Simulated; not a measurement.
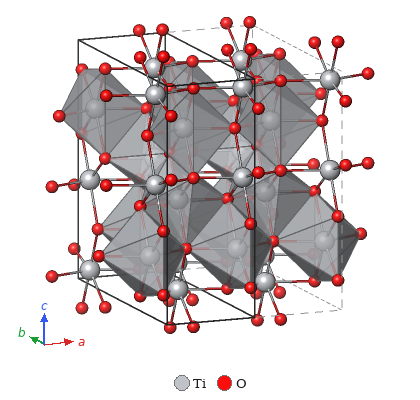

Ti3O5, space group Cmcm (No. 63), a = 3.747 Å, b = 9.465 Å, c = 9.715 Å, α = 90.00°, β = 90.00°, γ = 90.00°. The structure is the input geometry of an electronic-structure calculation and need not be at equilibrium. Forms under 0.4 % of the area are left out.

What shape follows from the Bravais–Friedel–Donnay–Harker rule?

Answer. The forms computed, by share of the surface:

```
 form  faces  d (Å)  share of area (%)
{002}      2  4.857               29.1
{021}      4  4.255               18.8
{110}      4  3.484               17.8
{020}      2  4.732               17.6
{111}      8  3.279               16.7
```

Widths along a, b and c stand as 1.00 : 0.68 : 0.67.

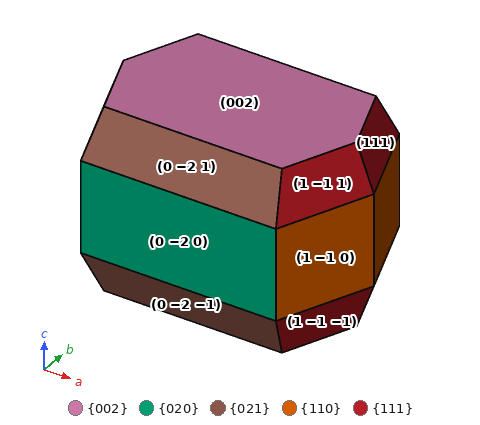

The computed shape, faces indexed. The rule is geometric and ignores bonding and growth conditions.

Timing: the calculation behind this (16 atoms in its input) took 11 s of wall time on 2 threads of Arm Neoverse V2, with a peak memory of 0.59 GiB. The host was shared, and the program was a development build.
